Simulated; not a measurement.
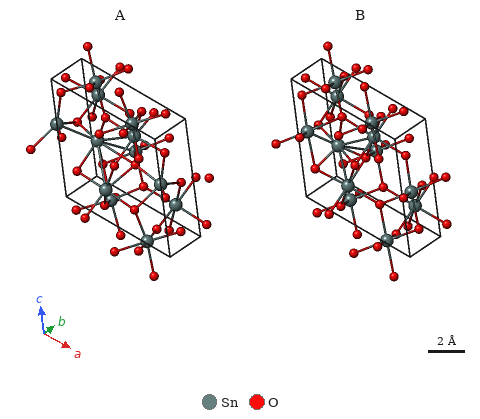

Two geometries of a defect cell of composition Sn₉O₁₆, drawn at one scale. One is the start of a relaxation, the other its converged end. The picture is a ball-and-stick view of the cell of the calculation (origin shifted), seen slightly off an axis.

These are results of an electronic-structure code, DFT PBE, scalar-relativistic, plane waves, PAW, not measurements. Set-up: plane-wave cutoff 420 eV; k-point mesh 3 × 3 × 3; occupations gaussian; smearing width 0.01 eV; no spin polarisation; atoms relaxed in a fixed cell; force threshold 0.025 eV/Å; at most 45 steps.

### Which geometry has the lower energy?

Structure A is the relaxed one. Case: Sn interstitial, charge +0, atoms relaxed at the host's cell. Over 15 accepted moves (16 points after the start) the energy falls by 14.287 eV per cell of the calculation. The largest force component goes from 26 to 0.0068 eV/Å. The line search rejected the trial step at point 10 of the run, counted from 0. An O atom moves most: 0.81 Å along [2 −1 0]. Largest moves by element: O 0.81 Å, Sn 0.76 Å. The cell stays as it was. Near-neighbour distances that change, for instance: O–Sn 3.664 → 2.118 Å, O–Sn 1.729 → 2.622 Å, O–Sn 2.599 → 3.338 Å, Sn–Sn 2.374 → 3.107 Å. Bond angles that change, for instance: O–Sn–O 176.2° → 141.4°, O–Sn–O 103.7° → 133.7°, Sn–O–Sn 128.8° → 100.8°. Cost: 7.6 min on 4 threads of Arm Neoverse V2, on a shared host, peak memory 1.4 GiB.

Limits of the set-up: the periodic images lie only 6.8 Å apart, so the values are limited by the cell's size.
